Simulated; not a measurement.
**Run report: Al15GaO24, single-point calculation (part 1 of 2)**

System: Al15GaO24 (defect cell, 40 atoms in the cell).
Method: DFT PBE, scalar-relativistic, plane waves, PAW, spin-polarised.

The structure derives from a Materials Project entry.

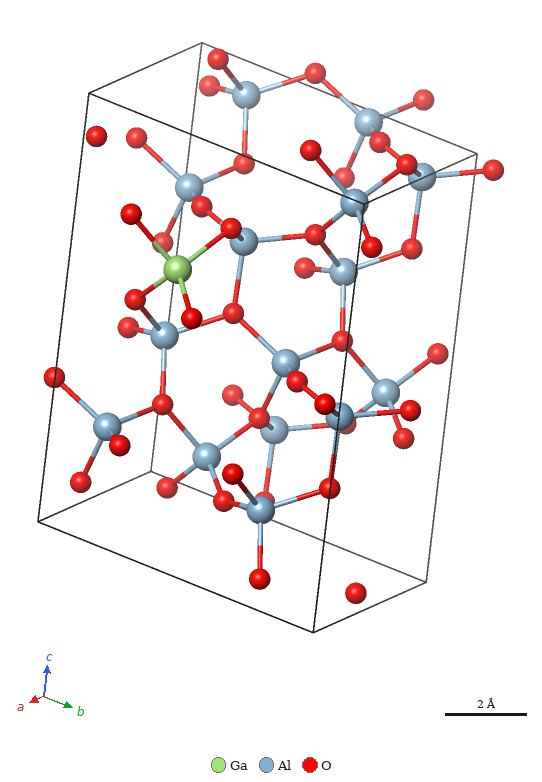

Fig. 1: The structure as given in the input (ball-and-stick view of the cell of the calculation, seen slightly off an axis; bonded neighbours outside the cell are drawn too). An atom can appear more than once, as a periodic image.

## Results in brief

| quantity | value |
| --- | --- |
| outcome | converged |
| electrons treated | 202 |
| free energy | −25519.0189 eV |
| Fermi energy | 4.900 eV |
| gap on the k-point mesh | 4.19 eV |
| net moment of the cell | 0.00 μB |
| integrated absolute moment | 0.00 μB |
| largest force (length of the vector) | 0.021 eV/Å |
| hardware | 4 threads of Intel Xeon @ 2.50GHz (Skylake/Cascade Lake), 96 GiB of memory available, shared host |
| wall time | 22 s (CPU time 76 s) |
| peak memory | 2 GiB |

## Notes

The program warns: no lower state was ruled out.

## Input
```yaml
crystal:
  lattice:
    - [4.835558, 2.752169, 4.924533]
    - [4.835559, -2.752169, -4.924533]
    - [-4.835559, 8.256506, -4.924533]
  atoms:
    - { symbol: Ga, position: [0.9877212042, 0.3759640986, 0.6843976996] }
    - { symbol: Al, position: [0.484347288, 0.3672472276, 0.1861557394] }
    - { symbol: Al, position: [0.2340315416, 0.8690205398, 0.4356158329] }
    - { symbol: Al, position: [0.7355093445, 0.8679087672, 0.9375641435] }
    - { symbol: Al, position: [0.3225672047, 0.7059144778, 0.6854872943] }
    - { symbol: Al, position: [0.8177005268, 0.7002867366, 0.1871395698] }
    - { symbol: Al, position: [0.5642841198, 0.2005327405, 0.4348136469] }
    - { symbol: Al, position: [0.0681205353, 0.2013389794, 0.9376221386] }
    - { symbol: Al, position: [0.0240657332, 0.6196148038, 0.9772167769] }
    - { symbol: Al, position: [0.5242213562, 0.6178032659, 0.4738540519] }
    - { symbol: Al, position: [0.2735578178, 0.1175456668, 0.7246944564] }
    - { symbol: Al, position: [0.7727602293, 0.1171252901, 0.2251148388] }
    - { symbol: Al, position: [0.356592115, 0.950712148, 0.9748507527] }
    - { symbol: Al, position: [0.8562184196, 0.9491631337, 0.4742500989] }
    - { symbol: Al, position: [0.6041113377, 0.451735588, 0.7240569223] }
    - { symbol: Al, position: [0.1060591194, 0.4503972092, 0.2254160593] }
    - { symbol: O, position: [0.4903039727, 0.2491683967, 0.7396017734] }
    - { symbol: O, position: [0.9901501785, 0.2487201282, 0.2408832641] }
    - { symbol: O, position: [0.7430932971, 0.7456965134, 0.4894031134] }
    - { symbol: O, position: [0.240930335, 0.7477956251, 0.9893616842] }
    - { symbol: O, position: [0.8653532104, 0.4989162483, 0.7976928703] }
    - { symbol: O, position: [0.3677882239, 0.4900266945, 0.2940028119] }
    - { symbol: O, position: [0.1179647138, 0.9903253754, 0.5443810215] }
    - { symbol: O, position: [0.6178999216, 0.9901978377, 0.0444913541] }
    - { symbol: O, position: [0.3038633128, 0.9256967, 0.7943340848] }
    - { symbol: O, position: [0.8028665873, 0.9245369418, 0.2940172918] }
    - { symbol: O, position: [0.5530052523, 0.4260480373, 0.5438903235] }
    - { symbol: O, position: [0.0533114663, 0.4259599587, 0.0450512667] }
    - { symbol: O, position: [0.8664161702, 0.7429160896, 0.0430121243] }
    - { symbol: O, position: [0.3713158593, 0.7474429971, 0.5411191993] }
    - { symbol: O, position: [0.1204452621, 0.2412239111, 0.79429744] }
    - { symbol: O, position: [0.6147624313, 0.2409450283, 0.290460209] }
    - { symbol: O, position: [0.2986822553, 0.1737503336, 0.0415821196] }
    - { symbol: O, position: [0.7917167726, 0.1683241229, 0.537373804] }
    - { symbol: O, position: [0.5487363654, 0.6760731268, 0.791610554] }
    - { symbol: O, position: [0.0488111759, 0.6740713821, 0.2915790206] }
    - { symbol: O, position: [0.8834245496, 0.0011021111, 0.8856683604] }
    - { symbol: O, position: [0.3765738136, 0.0021636714, 0.380328165] }
    - { symbol: O, position: [0.1376450773, 0.500630713, 0.6200228045] }
    - { symbol: O, position: [0.6329194121, 0.4997850412, 0.1342361882] }
magnetization:
  spin_polarized: true
basis:
  ecutwfc: 420
  fft_grid_basis: typed
kpoints:
  mp_grid: { grid: [2, 2, 2] }
hamiltonian:
  xc: pbe
  pseudopotentials: { kind: paw }
scf:
  occupations: { method: gaussian, width: 0.05 }
  n_extra_bands: 15
output:
  forces: true
  stress: false
  eigenvalues: true
  bader: false
  write_density: false
  volumetric_format: npy
  populations: true
  band_densities: [{ e_range: [-2.69, -2.08] }, { e_range: [2.08, 2.69] }]
  dos:
    e_range: [-30, 8]
    de: 0.02
    method: { smearing: { sigma: 0.03, scheme: gaussian } }
    projected: { site_lists: { Al: [Al], Ga: [Ga], O: [O] } }
checkpoint:
  read: start.run
  write: ck
  compress: false
  write_wavefunctions: false
  write_every: 100000
```

Run as:
```bash
dft run input.yaml --threads 4 --pin off --max-ram 10240MiB --backend cpu --events-out ev --progress --plain --runs-dir out
```

## Output
```
Warning: checkpoint.read: spin seed differs: saved 12021f4089c4…, current 742932df1470…; the loaded state replaces the seed-built initial guess (but the starting_ns of a DFT+U solve that opens without the state's occupation matrices), so the run may converge into the producing seed's basin, or, where the symmetry group that follows from this deck's starting moments and starting_ns does not hold the saved magnetisation, lose that magnetisation at its first build. Where atoms have moved since the state was saved, this difference can also decide whether moments are moved with them. A self-consistent run of this deck without the state starts from its starting moments and, under a DFT+U term, its starting_ns
scf.n_extra_bands = 15 over 101 filled bands (N_el = 202.0): the run solves 116 bands
Engine: dft, x86_64-unknown-linux-gnu
Pseudopotentials: kind: paw
Pseudopotential: Ga, paw, valence charge 13, recommended cutoff 420 eV (normal), Ga.paw
Pseudopotential: Al, paw, valence charge 3, recommended cutoff 420 eV (normal), Al.paw
Pseudopotential: O, paw, valence charge 6, recommended cutoff 420 eV (normal), O.paw
Functional definition: PBE
  parameter kappa = 0.804
  parameter beta = 0.06672455060314922
  exchange = pbe_x(kappa = kappa, mu = beta*pi^2/3)
  correlation = pbe_c(beta = beta)
Crystal: 40 atoms, lattice volume = 524.296 Å³
Basis set: ecut = 420 eV, 10237 PW (Γ), exchange–correlation on 100×100×144 points (8 copies of the dense FFT grid, shifted against one another)
Bands: 116, of which v1, the nominal top of the filled ones, is band 101 counted from 1 (100 counted from 0)
Symmetry: 1 space group operations
Space group: P1 (ITA 1), of the structure as read, at distance tolerance 8.1e-5 Å
k-points: 8
Non-local potential: Ga, projectors of the file, l = 0: 2, l = 1: 2, l = 2: 3, l = 3: 1
Non-local potential: Al, projectors of the file, l = 0: 2, l = 1: 2, l = 2: 1
Non-local potential: O, projectors of the file, l = 0: 2, l = 1: 2, l = 2: 1
PAW form: soft (Blöchl's): semilocal exchange-correlation on the pseudo side does not see the compensation charge
PAW one-centre angular grid: Ga, 590 points (default); XC on 64 Gauss nodes
PAW one-centre angular grid: Al, 110 points (default); XC on 64 Gauss nodes
PAW one-centre angular grid: O, 110 points (default); XC on 64 Gauss nodes
Initial density: read from a saved state, or passed on in memory by an earlier SCF of this step, an earlier step, the calling program or the single point that the run made first
Stability of the state it starts from, as read at its close in the collinear treatment: not read negative (Ritz values of 1 − χ₀K, real part plus size of imaginary part, from 0.78 to 0.79, by its mixing steps under no symmetry); its run was given moments
Initial wavefunctions: pseudopotential atomic-orbital guess
Functional: x = pbe(κ = 0.804, μ = 0.2195149727645171), c = pbe(β = 0.06672455060314922)
iter 1 solved again at ethr=1.97e-7 eV; its pass at ethr=3.10e-3 eV (dr2=3.98e-4 eV) is discarded
SCF iter   1: F=—  HF=-25519.018454 eV  |F-HF|=—  |Δ(HF+E_count)|=         —  Δρ=4.59e-7 (↑4.48e-7 ↓4.59e-7)  dr2=3.14e-9  dr2_m=1.23e-10  M=0.000 μB ∫|m|=0.000 μB  β_m=0.30  ethr=1.97e-7  ⟨swp⟩=3.6  Hψ=13686  notcnv=0
eigensolver tolerance schedule: the retry pair's looser diagonalisation over-reported the residual by 126532.16 of it (diagonalisation noise at an unbounded share of the residual, at the tolerance the schedule requests for it); recorded, not acted on — ethr = c·dr2/N_el stays at c = 1.0e-1
preconditioner: auto → Resta (q_TF=auto, 2.327 Å⁻¹)  ε∞=3.6  [insulator: Δε(μ)=4.185 eV  Ē_g=14.220 eV  σ=0.050 eV  W_gap=1.00  n_scr=110 (ndim 8)  ℏωp=23.0 eV  f_vac=0.117  D(μ)=0.00/eV (n_scr^D=0)  ε∞_Penn≈3.6]
spin=Collinear: Resta preconditioning applied to the charge; magnetization (m = ρ↑ − ρ↓) channel mixes plain (no charge-response kernel on spin).
SCF iter   2: F=—  HF=-25519.018932 eV  |F-HF|=—  |Δ(HF+E_count)|=   4.78e-4  Δρ=4.20e-7 (↑4.20e-7 ↓3.58e-7)  dr2=2.15e-9  dr2_m=7.82e-11  M=0.000 μB ∫|m|=0.000 μB  β_m=0.26  ethr=1.56e-12  ⟨swp⟩=10.0  Hψ=8298  notcnv=0
SCF iter   3: F=-25519.018932 eV  HF=-25519.018932 eV  |F-HF|=2.62e-10  |Δ(HF+E_count)|=  2.76e-10  Δρ=2.82e-7 (↑2.82e-7 ↓2.29e-7)  dr2=8.97e-10  dr2_m=6.31e-11  M=0.000 μB ∫|m|=0.000 μB  ethr=1.06e-12  ⟨swp⟩=1.0  Hψ=3776  notcnv=0
SCF 1 converged in 3 iterations: F = -25519.018932 eV  dr2 = 8.97e-10
  greatest PAW one-centre occupation: 0.996 electrons in one spin orbital (limit 2), on the Ga atom at site 0 (counted from 0), in its partial waves of l = 2
SCF converged after 3 iterations
Magnetization: 0.0000 μB (101.0000 up, 101.0000 down)
Absolute magnetization: 0.0000 μB (∫|ρ↑−ρ↓|, with the PAW one-centre terms)
Spin contamination: 0.0000 ħ² per cell (⟨S²⟩ above its minimum at these occupations)
Per-site moments (μB) at R_I (Å): [(7.098715932843792e-8, 0.7256812298048636), (5.438573733168762e-11, 0.6967703504590234), (-9.531434190977716e-10, 0.6961738866943321), (-1.085179437605032e-9, 0.6965122044334497), (4.2809715924942094e-8, 0.6999393991266565), (2.0805938703014196e-10, 0.6966601064733654), (2.302495749902764e-8, 0.6964757086691284), (2.3703829819297115e-8, 0.6966446806914871), (2.1533981412524213e-8, 0.6966206886724933), (-1.1324216018286548e-9, 0.6959666092682109), (2.570778591525343e-8, 0.6960547569967583), (-1.6086041549241823e-9, 0.6963011545286342), (-1.969065179452175e-9, 0.6966437213397729), (2.5151383412294608e-8, 0.6963984693325739), (2.1782147196956263e-8, 0.6957596503269593), (-5.326553646400976e-11, 0.6958760897364098), (4.1987729391366784e-8, 0.6957596503269593), (7.273612257460839e-9, 0.6958760897364098), (2.4934917213120687e-8, 0.6959666092682109), (3.7374833853353704e-8, 0.6966206886724933), (-1.01209015511654e-6, 0.7379302469375839), (-1.1887775089993073e-9, 0.740016825900781), (3.663304079761365e-8, 0.7397494129471526), (3.74872687055017e-9, 0.7391830371153595), (2.683565555289686e-8, 0.7359725998910037), (1.8087155048694228e-8, 0.7377659293345871), (4.030924869236032e-8, 0.7403881764951795), (2.6546053917199322e-8, 0.7396040244026935), (1.6066451889023134e-8, 0.7382670140190891), (1.363513626584632e-8, 0.7388889606493322), (-1.0192417500611102e-6, 0.7349216386204426), (2.004130918617226e-8, 0.7390686671581543), (1.8173128991031875e-8, 0.7387403709146679), (-1.0282383476386726e-6, 0.7355591227810113), (2.947673029562716e-8, 0.7390491454470882), (4.379181142819697e-9, 0.7388245836795542), (2.211846117516906e-8, 0.6965122044334497), (1.8526710111355628e-8, 0.6961738866943321), (-1.2742777060278164e-6, 0.6999393991266565), (1.859300364492168e-10, 0.6966601064733654)]
Free energy (F): -25519.018932 eV
Harris-Foulkes:  -25519.018932 eV  (|F-HF|=2.62e-10)
Internal energy: -25519.018932 eV  (E = F + TS)
E sigma→0 (E₀):  -25519.018932 eV
Fermi energy:    4.900136 eV
--- Per-component energies (eV) ---
  E_band       = -764.737732
  E_kinetic    = 4766.474430
  E_local      = -14439.046743  (includes V_loc(G=0)·N_el)
  E_nonlocal   = 1735.642630
  E_hartree    = 5654.931301
  E_xc         = -2456.691265
  E_vxc        = -2778.037255  (∫ρ·V_xc dr)
  E_paw        = -12822.417860  (= ΣΔE_a)
  E_vpaw       = -1359.690518  (= ΣTr[D̂ρ^β])
  E_aug_tail   = 0.060588  (compensation charges beyond the density's cutoff)
  E_ewald      = -7957.972014
  E_smearing   = -0.000000  (= −TS)
  E_closure    = 0.000000  (closes the sum)
  Σ components = -25519.018932   (vs F -25519.018932, Δ=0.00e0)
```
